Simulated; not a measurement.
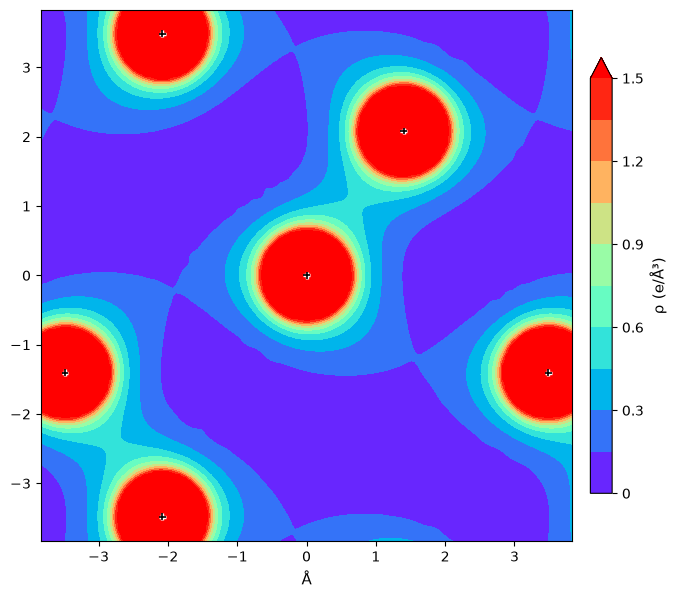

The valence pseudo-density on a plane through atoms (crosses mark nuclei in the plane).

These are results of DFT r2SCAN, scalar-relativistic, plane waves, PAW, not measurements.

Candidates:
A. Ta2O5, a = 3.76 Å, b = 3.95 Å, c = 6.62 Å, α = 90.00°, β = 90.00°, γ = 90.00°. Space group Pmmm; a structure from a database of computed crystals, not necessarily the ambient phase; changed on purpose from its base cell (strain +0.025 along x and y, +0.025 along z, atoms carried along); computed pressure about −16 GPa in this cell.
B. FeCo3, a = 3.54 Å, b = 3.54 Å, c = 3.54 Å, α = 90.00°, β = 90.00°, γ = 90.00°. Space group Pm-3m; a structure from a database of computed crystals, not necessarily the ambient phase; spin-polarised.
C. Ge, a = 6.97 Å, b = 6.97 Å, c = 6.97 Å, α = 90.00°, β = 90.00°, γ = 90.00°. Space group Ia-3; a structure from a database of computed crystals, not necessarily the ambient phase.

Q: Which system is this?

A: Candidate C: Ge on the (010) plane of the conventional cell, which holds Ge. Ge–Ge (2.51 Å): ρ is about 0.46 e/Å³ halfway.

Wall times: r2SCAN single point (7 atoms), 14 s on 2 threads; r2SCAN cell relaxation (2 runs, 4 to 8 atoms), 1.8 to 4 min each on 1 to 2 threads. They ran on Intel Xeon at 2.5 GHz (Skylake/Cascade Lake) or virtual AMD Turin (Zen 5). This isn't a like-for-like benchmark. The hosts were shared with other jobs. The program was a development build.
